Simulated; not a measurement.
## Electronic structure of InGaO3 in real space

Input

```
crystal:
  lattice:
    - [3.3618847275, 0.0, 0.0]
    - [-1.6809423638, 2.9114775787, 0.0]
    - [0.0, 0.0, 12.2091574016]
  atoms:
    - { symbol: In, position: [0.0, 0.0, 0.0] }
    - { symbol: In, position: [0.0, 0.0, 0.5] }
    - { symbol: Ga, position: [0.3333333333, 0.6666666667, 0.25] }
    - { symbol: Ga, position: [0.6666666667, 0.3333333333, 0.75] }
    - { symbol: O, position: [0.3333333333, 0.6666666667, 0.0872128385] }
    - { symbol: O, position: [0.6666666667, 0.3333333333, 0.5872128385] }
    - { symbol: O, position: [0.3333333333, 0.6666666667, 0.4127871615] }
    - { symbol: O, position: [0.6666666667, 0.3333333333, 0.9127871615] }
    - { symbol: O, position: [0.0, 0.0, 0.25] }
    - { symbol: O, position: [0.0, 0.0, 0.75] }
basis:
  ecutwfc: 420
kpoints:
  mp_grid: { grid: [9, 9, 4] }
hamiltonian:
  xc: pbe
scf:
  occupations: { method: gaussian, width: 0.02 }
output:
  forces: true
  stress: true
  eigenvalues: true
  write_density: true
  write_potential: true
  elf: true
  volumetric_format: npy
relax:
  adjacent_minimum: "off"
  f_tol: 0.005
  max_steps: 80
  cell: { stress_tol: 0.05 }
```

Launched as:

```sh
dft run input.yaml --threads 2 --pin off --max-ram 5120MiB --backend cpu --events-out ev --progress --plain --runs-dir out
```

Below, planes, directions and counts refer to the conventional cell (a = 3.37 Å, b = 3.37 Å, c = 12.21 Å, α = 90.00°, β = 90.00°, γ = 120.00°).

The fields are those of the relaxed geometry.

Space group P6₃/mmc.

These are results of an electronic-structure code, DFT PBE, scalar-relativistic, plane waves, PAW, not measurements.

The density is the valence pseudo-density of a PAW calculation; it isn't the true density close to the nuclei.

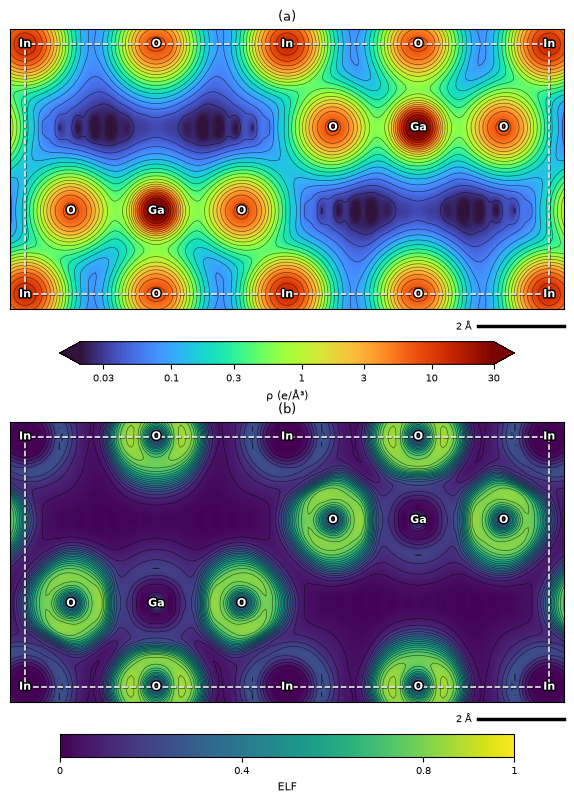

Figure 1. (a) valence charge density (pseudo); (b) electron localisation function on the (110) plane of the conventional cell.

Question: Interpret the plot.

Answer:
- The plane passes through In, Ga and O nuclei.
- Ga–O (1.94 Å): ρ is about 0.66 e/Å³ halfway; the ELF peaks at about 0.80 in the valence shell of O, 0.6 Å from its nucleus, and is about 0.35 at the midpoint.
- In–O (2.22 Å): ρ is about 0.47 e/Å³ halfway; the ELF peaks at about 0.85 in the valence shell of O, 0.6 Å from its nucleus, and is about 0.15 at the midpoint: no localised pair shows between them.
- Ga–O (1.99 Å): the density is about 0.61 e/Å³ at the midpoint; the ELF peaks at about 0.85 in the valence shell of O, 0.6 Å from its nucleus, and is about 0.35 at the midpoint.
- Between the atoms the lowest density in this plane is 0.01 e/Å³.
- The ELF also peaks beside O, away from the bonds: lone-pair regions.

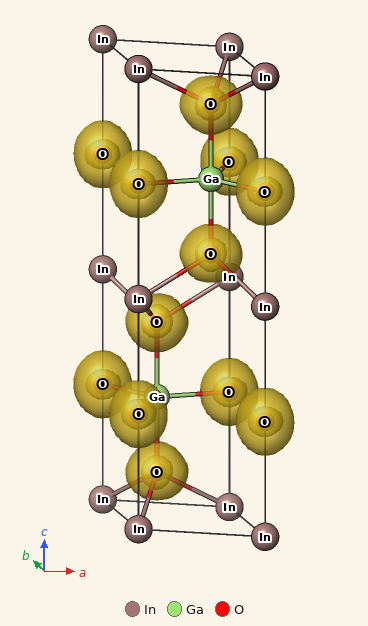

Figure 2. Isosurface of the ELF at 0.75 (yellow), seen slightly off an axis. Only the valence region is drawn (cores and ρ < 0.01 e/Å³ removed). Sticks mark near contacts.

Question: Describe the localisation domains.

Answer: The surface consists of six regions wrapped around O (the valence shell of each), counted in one cell of 10 atoms. Any copies at cell faces, edges or corners count once.

Question: Does the calculation give a band gap?

Answer: It is gapped, with a Kohn–Sham gap of 1.3 eV on the k-point mesh (the band edges may lie off the mesh, which would make the gap smaller).

Timing: the PBE cell relaxation behind this (10 atoms in its input) needed 34 s of wall time on 2 threads of Arm Neoverse V2. The host was shared with other jobs. The program was a development build.
